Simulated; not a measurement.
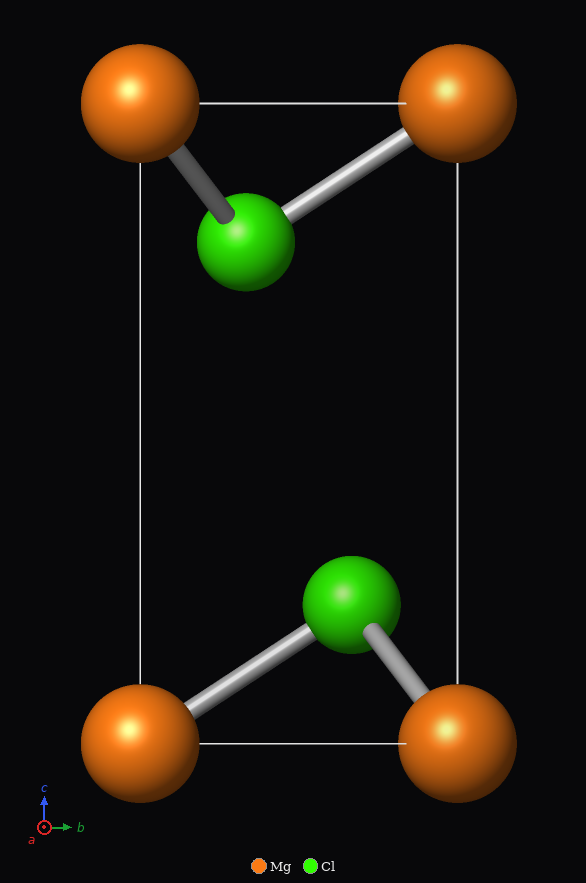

Drawn in the ball-and-stick manner and seen along the a axis. Thin lines show the conventional unit cell, with boundary atoms drawn in all their periodic places.

Size of the cell: a = 3.62 Å, b = 3.62 Å, c = 6.32 Å, α = 90.00°, β = 90.00°, γ = 120.00°.

The composition is MgCl₂.

Q: How many neighbours does Cl have, and of what kind?

A: Each Cl has three Mg in a trigonal pyramidal arrangement at about 2.5 Å.

Q: What is the topology of the bonding, in broad terms?

A: The bonds build MgCl2 layers parallel to (001).

Provenance: a structure as deposited in the Crystallography Open Database. Earlier steps of the study may have refined or changed the cell and positions. A calculation with the program used it as input.

Time and hardware: the PBEsol single point behind this (3 atoms in its input) took 9.6 s on 4 threads (processor not recorded). The program was a development build.
